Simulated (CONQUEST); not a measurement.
# Energy of GaAgS2 along an even scaling of the cell

System: GaAgS2 (I-42d, 16 atoms in the cell).
Method: Kohn-Sham DFT of a periodic cell, PBEsol, PseudoDojo NC PBEsol, no spin polarisation (CONQUEST 1.3).

The 7 runs differ only in the geometry, by an even scaling of the cell at fixed fractional positions. The structure derives from an entry of the Crystallography Open Database.

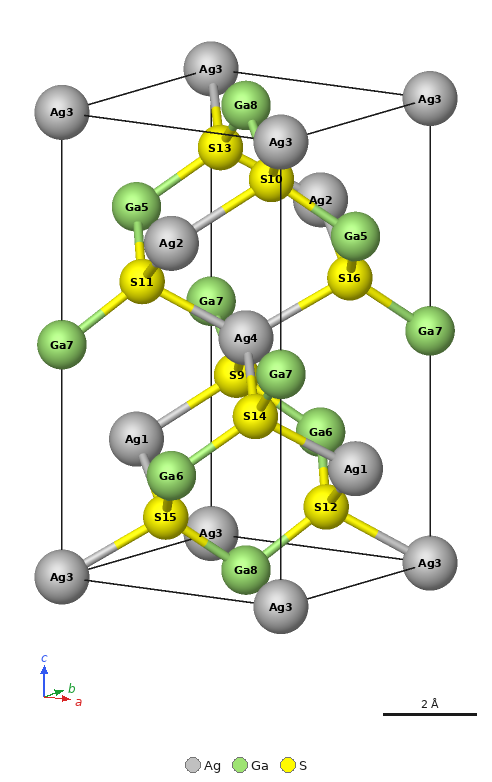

Figure 1. The structure of run 4 (ball-and-stick view of the cell of the calculation, seen at an oblique angle; atoms are numbered from 1 in the order of the input).

**Input of run 4**
```
IO.Title GaAgS2
IO.Coordinates coords.dat
IO.FractionalAtomicCoords T
IO.Iprint 2
IO.Iprint_init 1
General.NumberOfSpecies 3
General.PseudopotentialType hamann
AtomMove.TypeOfRun static
AtomMove.FullStress T
Grid.PointsAlongX 60
Grid.PointsAlongY 60
Grid.PointsAlongZ 96
DM.SolutionMethod diagon
Diag.MPMesh T
Diag.GammaCentred T
Diag.MPMeshX 5
Diag.MPMeshY 5
Diag.MPMeshZ 3
Diag.kT 0.00183747
minE.SCTolerance 1e-6
SC.MaxIters 100
IO.AtomChargeOutput T
%block ChemicalSpeciesLabel
1 107.870 Ag
2 69.720 Ga
3 32.070 S
%endblock
```

Command:
```bash
OMP_NUM_THREADS=1 Conquest
```

Lattice vectors (Å) and fractional positions of run 4:
```
   5.754000    0.000000    0.000000
   0.000000    5.754000    0.000000
   0.000000    0.000000   10.295000
Ag  0.000000  0.500000  0.250000
Ag  0.500000  0.000000  0.750000
Ag  0.000000  0.000000  0.000000
Ag  0.500000  0.500000  0.500000
Ga  0.000000  0.500000  0.750000
Ga  0.500000  0.000000  0.250000
Ga  0.000000  0.000000  0.500000
Ga  0.500000  0.500000  0.000000
S   0.250000  0.804000  0.375000
S   0.750000  0.304000  0.875000
S   0.196000  0.250000  0.625000
S   0.696000  0.750000  0.125000
S   0.250000  0.696000  0.875000
S   0.750000  0.196000  0.375000
S   0.304000  0.250000  0.125000
S   0.804000  0.750000  0.625000
```

Run 3 has the same physical settings and fractional positions; its lattice vectors (Å) are:
```
   5.715381    0.000000    0.000000
   0.000000    5.715381    0.000000
   0.000000    0.000000   10.225904
```

**Results, with one run withheld**

```csv
run,volume per atom (Å³),"free energy per atom, from the lowest run given (meV)",pressure (GPa),gap on the mesh (eV)
1,20.025,37.07,7.27,1.70
2,20.451,20.67,5.16,1.61
3,20.877,?,?,?
4,21.303,2.47,1.64,1.42
5,21.729,0.00,0.23,1.34
6,22.155,1.03,−1.04,1.25
7,22.581,5.42,−2.22,1.18
```

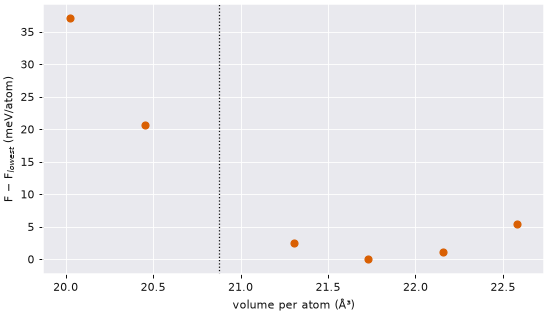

Figure 2. Free energy per atom of the runs given; the dotted line marks run 3.

What should run 3 give?

A cubic polynomial in V^(−2/3) (the Birch–Murnaghan form), fitted to the 6 runs given, misses them by at most 0.08 meV per atom. With x = V^(−2/3) − 0.12997 Å⁻², it reads F = 2.1485 + 2443 x + 6.5821e+05 x² + 1.3662e+06 x³ (meV per atom). At run 3 it gives 9.29 meV per atom, and the run itself gives 9.23. The slope of the fit gives a pressure −dF/dV of 3.37 GPa there, and the run prints 3.44 GPa. The two needn't agree exactly: the fit is approximate, and the printed stress is taken on a finite basis. The fit has its minimum at 21.810 Å³ per atom, where V d²F/dV² gives 69.7 GPa. Cell shape and fractional positions are held, so this is the stiffness under even scaling; the relaxed bulk modulus wasn't computed. The gap on the mesh goes, without turning, from 1.70 eV in run 1 to 1.18 eV in run 7; run 3 has 1.51 eV. These are gaps of this functional on this mesh, which can miss the band edges; they aren't the measured gap.

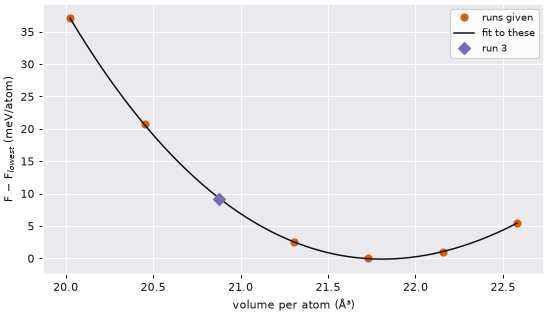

Figure 3. The fit and the withheld run.

**Some lines of the output (run 3)**
```
[...]
      Using Fermi-Dirac smearing
          DFT Total Energy                 :     -1013.119145223537203 Ha
          DFT Total Energy                 :     -1013.245142560995532 Ha
          DFT Total Energy                 :     -1013.264259220418921 Ha
          DFT Total Energy                 :     -1013.264786697510090 Ha
          DFT Total Energy                 :     -1013.265211855613188 Ha
          DFT Total Energy                 :     -1013.265217128341533 Ha
          DFT Total Energy                 :     -1013.265217182646666 Ha
      |* DFT total energy        =     -1013.265217182646666 Ha
    force: Average pressure:      3.43533646 GPa
```

Notes: With a small basis of atomic orbitals these values can differ much from converged plane-wave results.

Cost: 7 timed runs behind this (PBEsol equation of state) needed 2.4 to 2.7 min of wall time each (median 2.5 min), on one thread of Intel Xeon Platinum 8488C (Sapphire Rapids). The hosts were shared with other jobs, which can slow a run.
